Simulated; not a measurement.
# Single-point calculation, with input and output: GdSn3

- system: GdSn3 (4 atoms in the cell)
- method: DFT, LDA, PAW with the program's default frozen-core files, scalar-relativistic, spin-polarised

The structure derives from an entry of the Crystallography Open Database. It belongs to a series of runs on one base structure; here: collinear moments, PAW files. Figures and captions count atoms from 1; the log counts them from 0 in places.

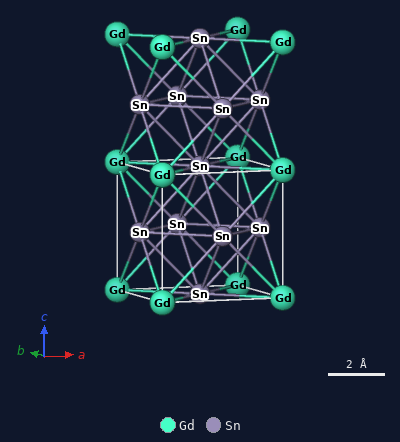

Figure 1. The structure (ball-and-stick view of the cell of the calculation, repeated 1 × 1 × 2, seen slightly off an axis).

## Input
```yaml
crystal:
  lattice:
    - [4.67, 0.0, 0.0]
    - [0.0, 4.67, 0.0]
    - [0.0, 0.0, 4.67]
  atoms:
    - { symbol: Gd, position: [0.0, 0.0, 0.0], spin: 7.0 }
    - { symbol: Sn, position: [0.0, 0.5, 0.5] }
    - { symbol: Sn, position: [0.5, 0.0, 0.5] }
    - { symbol: Sn, position: [0.5, 0.5, 0.0] }
magnetization:
  spin_polarized: true
kpoints:
  mp_grid: { grid: [6, 6, 6] }
scf:
  occupations: { method: fermi_dirac, width: 0.08 }
hamiltonian:
  xc: lda
  pseudopotentials: { kind: paw }
output:
  forces: true
  stress: true
  eigenvalues: true
```

Launch command:
```bash
dft run input.yaml --threads 2 --pin off --max-ram 4096MiB --backend cpu --events-out ev --progress --plain --runs-dir out
```

## What the program printed
```
Engine: dft, aarch64-unknown-linux-gnu
Pseudopotentials: kind: paw
Pseudopotential: Gd, paw, valence charge 18, recommended cutoff 420 eV (normal), Gd.paw
Pseudopotential: Sn, paw, valence charge 14, recommended cutoff 420 eV (normal), Sn.paw
Functional definition: SPW92
  exchange = slater_x
  correlation = pw_c
Crystal: 4 atoms, lattice volume = 101.848 Å³
Basis set: ecut = 420 eV, 1935 PW (Γ)
Bands: 41, of which v1, the nominal top of the filled ones, is band 30 counted from 1 (29 counted from 0)
Symmetry: 48 space group operations
Space group: Pm-3m (ITA 221), of the structure as read, at distance tolerance 4.7e-5 Å
Magnetic group: BNS 221.92 (UNI 1594), of the structure as read, at distance tolerance 4.7e-5 Å
k-points: 20 of 216
Non-local potential: Gd, projectors of the file, l = 0: 3, l = 1: 2, l = 2: 2, l = 3: 3
Non-local potential: Sn, projectors of the file, l = 0: 2, l = 1: 2, l = 2: 2, l = 3: 2
PAW form: soft (Blöchl's): semilocal exchange-correlation on the pseudo side does not see the compensation charge
PAW frozen core: Gd, regenerated for the run's functional, and the local potential with it (the file was generated under x = pbe(κ = 0.804, μ = 0.2195149727645171), c = pbe(β = 0.06672455060314922))
PAW frozen core: Sn, regenerated for the run's functional, and the local potential with it (the file was generated under x = pbe(κ = 0.804, μ = 0.2195149727645171), c = pbe(β = 0.06672455060314922))
PAW one-centre angular grid: Gd, 590 points (default); XC on 64 Gauss nodes
PAW one-centre angular grid: Sn, 590 points (default); XC on 64 Gauss nodes
Initial density: superposition of atomic densities (chi_scale 0.1, normalization cell, long waves kept (reshape's long-wave potential 0.00 eV rms))
Starting moments: Σ|m| = 7 μB on 1 of 4 sites
Initial wavefunctions: pseudopotential atomic-orbital guess
Functional: x = slater, c = lda
SCF iter   1: F=—  HF=-26768.913921 eV  |F-HF|=—  |Δ(HF+E_count)|=         —  Δρ=2.16e-2 (↑2.16e-2 ↓1.91e-2)  dr2=4.54e0  dr2_m=2.15e-2  M=6.745 μB ∫|m|=6.885 μB  β_m=0.30  ethr=3.10e-3  ⟨swp⟩=7.5  Hψ=6750  notcnv=0
Mixer restart at iter 1: flushing history
preconditioner: auto → Kerker (q_TF=auto, 2.498 Å⁻¹)  [metal: Δε(μ)=0.036 eV  Ē_g=16.005 eV  σ=0.080 eV  W_gap=0.11  n_scr=26 (ndim 8)  ℏωp=28.0 eV  f_vac=0.000  D(μ)=4.02/eV (n_scr^D=26)]
spin=Collinear: Kerker preconditioning applied to the charge; magnetization (m = ρ↑ − ρ↓) channel mixes plain (no charge-response kernel on spin).
SCF iter   2: F=—  HF=-26768.222460 eV  |F-HF|=—  |Δ(HF+E_count)|=   6.91e-1  Δρ=1.34e-2 (↑1.33e-2 ↓1.34e-2)  dr2=2.06e0  dr2_m=1.13e-2  M=6.714 μB ∫|m|=6.875 μB  β_m=0.47  ethr=3.10e-3  ⟨swp⟩=2.9  Hψ=2610  notcnv=0  defer=18
SCF iter   3: F=—  HF=-26767.721937 eV  |F-HF|=—  |Δ(HF+E_count)|=   5.01e-1  Δρ=5.63e-3 (↑5.62e-3 ↓5.63e-3)  dr2=3.62e-1  dr2_m=6.12e-3  M=6.678 μB ∫|m|=6.863 μB  β_m=0.50  ethr=3.10e-3  ⟨swp⟩=3.9  Hψ=3395  notcnv=0  defer=21
SCF iter   4: F=—  HF=-26767.623726 eV  |F-HF|=—  |Δ(HF+E_count)|=   9.82e-2  Δρ=4.01e-3 (↑1.68e-3 ↓4.01e-3)  dr2=3.37e-2  dr2_m=3.85e-3  M=6.685 μB ∫|m|=6.884 μB  β_m=0.75  ethr=6.04e-4  ⟨swp⟩=3.1  Hψ=2550  notcnv=0  defer=20
SCF iter   5: F=—  HF=-26767.657933 eV  |F-HF|=—  |Δ(HF+E_count)|=   3.42e-2  Δρ=3.40e-3 (↑8.52e-4 ↓3.40e-3)  dr2=1.85e-2  dr2_m=3.25e-3  M=6.746 μB ∫|m|=6.930 μB  β_m=0.88  ethr=5.62e-5  ⟨swp⟩=2.1  Hψ=3443  notcnv=0  defer=25
SCF iter   6: F=—  HF=-26767.667244 eV  |F-HF|=—  |Δ(HF+E_count)|=   9.31e-3  Δρ=7.83e-4 (↑3.42e-4 ↓7.83e-4)  dr2=1.25e-3  dr2_m=7.66e-5  M=6.830 μB ∫|m|=6.985 μB  β_m=0.91  ethr=3.08e-5  ⟨swp⟩=2.7  Hψ=3363  notcnv=0  defer=31
SCF iter   7: F=—  HF=-26767.668883 eV  |F-HF|=—  |Δ(HF+E_count)|=   1.64e-3  Δρ=8.89e-5 (↑8.69e-5 ↓8.89e-5)  dr2=2.22e-5  dr2_m=2.36e-7  M=6.815 μB ∫|m|=6.975 μB  β_m=0.95  ethr=2.09e-6  ⟨swp⟩=2.1  Hψ=3217  notcnv=0  defer=28
SCF iter   8: F=—  HF=-26767.668938 eV  |F-HF|=—  |Δ(HF+E_count)|=   5.45e-5  Δρ=3.14e-5 (↑2.20e-5 ↓3.14e-5)  dr2=1.97e-6  dr2_m=1.19e-7  M=6.811 μB ∫|m|=6.972 μB  β_m=0.98  ethr=3.70e-8  ⟨swp⟩=2.2  Hψ=2872  notcnv=0  defer=28
SCF iter   9: F=—  HF=-26767.668941 eV  |F-HF|=—  |Δ(HF+E_count)|=   3.05e-6  Δρ=1.38e-5 (↑6.27e-6 ↓1.38e-5)  dr2=2.33e-7  dr2_m=5.75e-8  M=6.810 μB ∫|m|=6.971 μB  β_m=0.99  ethr=3.29e-9  ⟨swp⟩=2.0  Hψ=2971  notcnv=0  defer=28
SCF iter  10: F=—  HF=-26767.668941 eV  |F-HF|=—  |Δ(HF+E_count)|=   5.58e-7  Δρ=4.39e-6 (↑1.26e-6 ↓4.39e-6)  dr2=2.53e-8  dr2_m=5.91e-9  M=6.810 μB ∫|m|=6.971 μB  β_m=0.99  ethr=3.89e-10  ⟨swp⟩=2.1  Hψ=2983  notcnv=0  defer=28
SCF iter  11: F=-26767.668941 eV  HF=-26767.668941 eV  |F-HF|=2.76e-10  |Δ(HF+E_count)|=   5.24e-8  Δρ=4.14e-7 (↑4.14e-7 ↓3.82e-7)  dr2=8.67e-10  dr2_m=8.66e-12  M=6.810 μB ∫|m|=6.971 μB  ethr=4.22e-11  ⟨swp⟩=6.5  Hψ=6913  notcnv=0
SCF 1 converged in 11 iterations: F = -26767.668941 eV  dr2 = 8.67e-10
  greatest PAW one-centre occupation: 0.997 electrons in one spin orbital (limit 2), on the Gd atom at site 0 (counted from 0), in its partial waves of l = 0
```

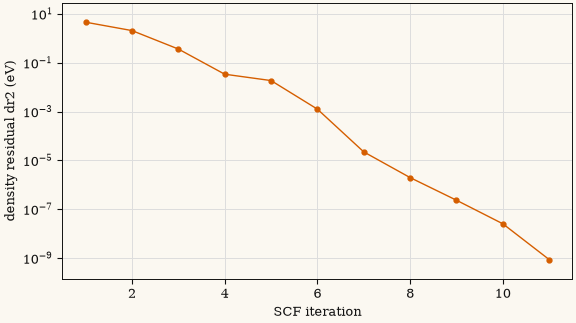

Figure 2. Convergence of the self-consistent field: density residual dr2 against the SCF iteration. The residual falls at every step.

```
SCF converged after 11 iterations
Magnetization: 6.8099 μB (33.4049 up, 26.5951 down)
Absolute magnetization: 6.9717 μB (∫|ρ↑−ρ↓|, with the PAW one-centre terms)
Spin contamination: 0.1533 ħ² per cell (⟨S²⟩ above its minimum at these occupations)
Per-site moments (μB) at R_I (Å): [(6.83930292664455, 1.3621528256082356), (-0.018491101472387594, 1.3621528256082356), (-0.018491101472387885, 1.3621528256082356), (-0.018491101472386407, 1.3621528256082356)]
Free energy (F): -26767.668941 eV
Harris-Foulkes:  -26767.668941 eV  (|F-HF|=2.76e-10)
Internal energy: -26767.603604 eV  (E = F + TS)
E sigma→0 (E₀):  -26767.636273 eV
Entropy (-TS):   -0.065337 eV (-16.334 meV/atom)
Fermi energy:    12.791518 eV
--- Per-component energies (eV) ---
  E_band       = -182.256164
  E_kinetic    = 966.676912
  E_local      = -4259.198085  (includes V_loc(G=0)·N_el)
  E_nonlocal   = 219.420137
  E_hartree    = 2309.225674
  E_xc         = -1369.349431
  E_vxc        = -549.558033  (∫ρ·V_xc dr)
  E_paw        = -18233.510131  (= ΣΔE_a)
  E_vpaw       = -1178.047280  (= ΣTr[D̂ρ^β])
  E_aug_tail   = -0.000001  (compensation charges beyond the density's cutoff)
  E_ewald      = -6403.422407
  E_core_change = 2.553728  (= ΣΔE_core)
  E_smearing   = -0.065337  (= −TS)
  E_closure    = 0.000000  (closes the sum)
  Σ components = -26767.668941   (vs F -26767.668941, Δ=0.00e0)
--- Forces (eV/Å), atoms counted from 1 ---
  atom   1  Gd     0.00000000     0.00000000     0.00000000
  atom   2  Sn     0.00000000    -0.00000000     0.00000000
  atom   3  Sn    -0.00000000    -0.00000000     0.00000000
  atom   4  Sn     0.00000000     0.00000000    -0.00000000
  max |Σ_I F_I| component: 5.21e-29 eV/Å
--- Stress (GPa, compression-positive) ---
       -2.597168       0.000000       0.000000
        0.000000      -2.597168       0.000000
        0.000000       0.000000      -2.597168
  P = ⅓ Tr σ = -2.5972 GPa (-25.972 kbar)
--- Band table (eV; the first three rows and the last of 40) ---
  k-point 0 ↑: bands = ["-32.1845", "-9.7238", "-9.7238", "-9.7238", "-8.6778", "-8.6778", "-8.6778", "-8.6776", "-8.5403", "-8.5403", "-8.4970", "-8.4970", "-8.4956", "-8.4956", "-8.4956", "-8.3923", "-8.3923", "-8.3923", "-8.3716", "1.8714", "7.4498", "7.4498", "8.5067", "8.5067", "8.5067", "8.5460", "8.5460", "8.5460", "8.5645", "9.9303", "9.9303", "9.9303", "14.1477", "14.1477", "14.1477", "14.2829", "14.8112", "14.8112", "14.8306", "14.8306", "14.8306"]
  k-point 1 ↑: bands = ["-32.1843", "-9.7428", "-9.7331", "-9.7331", "-8.6753", "-8.6613", "-8.6579", "-8.6579", "-8.5363", "-8.5302", "-8.5046", "-8.4980", "-8.4965", "-8.4854", "-8.4854", "-8.4114", "-8.4114", "-8.3923", "-8.3806", "2.0829", "6.5769", "7.5593", "8.5192", "8.5192", "8.5388", "8.5503", "8.5503", "8.5640", "8.5824", "9.9621", "9.9621", "10.5732", "12.9022", "13.3458", "13.3458", "14.1822", "14.7679", "15.2399", "16.0009", "16.0009", "16.7822"]
  k-point 2 ↑: bands = ["-32.1840", "-9.7798", "-9.7513", "-9.7513", "-8.6702", "-8.6218", "-8.6051", "-8.6051", "-8.5308", "-8.5249", "-8.5065", "-8.5030", "-8.4937", "-8.4686", "-8.4686", "-8.4598", "-8.4598", "-8.4038", "-8.3923", "2.6889", "5.1636", "7.7972", "8.5390", "8.5390", "8.5471", "8.5629", "8.5655", "8.5655", "8.7325", "10.0032", "10.0032", "11.4049", "11.7179", "12.8293", "12.8293", "14.2549", "14.7979", "15.2815", "15.8612", "15.8612", "17.3948"]
  k-point 19 ↓: bands = ["-29.3245", "-8.6208", "-8.6208", "-8.6208", "-8.5813", "-8.5813", "-8.5813", "-8.5787", "-8.5135", "-8.5135", "-8.5135", "-8.4730", "-8.4730", "-8.3942", "-8.3942", "-8.3942", "-7.6593", "-7.6593", "-7.6593", "5.4851", "5.4851", "5.4851", "7.7489", "9.5017", "9.5017", "9.5017", "13.3211", "13.3211", "13.3211", "13.3789", "13.3789", "13.3789", "13.4519", "14.0837", "16.1800", "16.1800", "17.0858", "17.0858", "17.0858", "18.8442", "18.8442"]
```

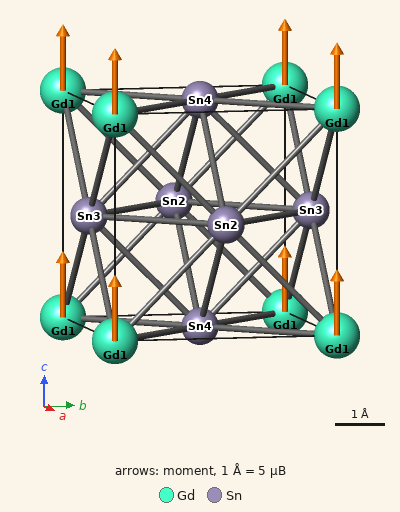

Figure 3. Magnetic moments of the sites as orange arrows (ball-and-stick view of the cell of the calculation, seen slightly off an axis; atoms are numbered from 1 in the order of the input); small moments hardly show. The run is collinear, so the axis drawn is arbitrary. Site moments: Gd1 (6.84 μB). They are counted near the atoms and needn't add up to the moment of the cell.

## Summary

```tsv
quantity	value
outcome	converged
space group (tolerance 0.01 Å)	Pm-3m (221)
electrons treated	60
free energy	−26767.6689 eV
Fermi energy	12.792 eV
net moment of the cell	6.81 μB
integrated absolute moment	6.97 μB
pressure	−2.60 GPa
largest force (length of the vector)	under 0.001 eV/Å
hardware	2 threads of Arm Neoverse V1, 24 GiB of memory available, shared host
wall time	8.6 s (CPU time 16 s)
peak memory	0.47 GiB
```
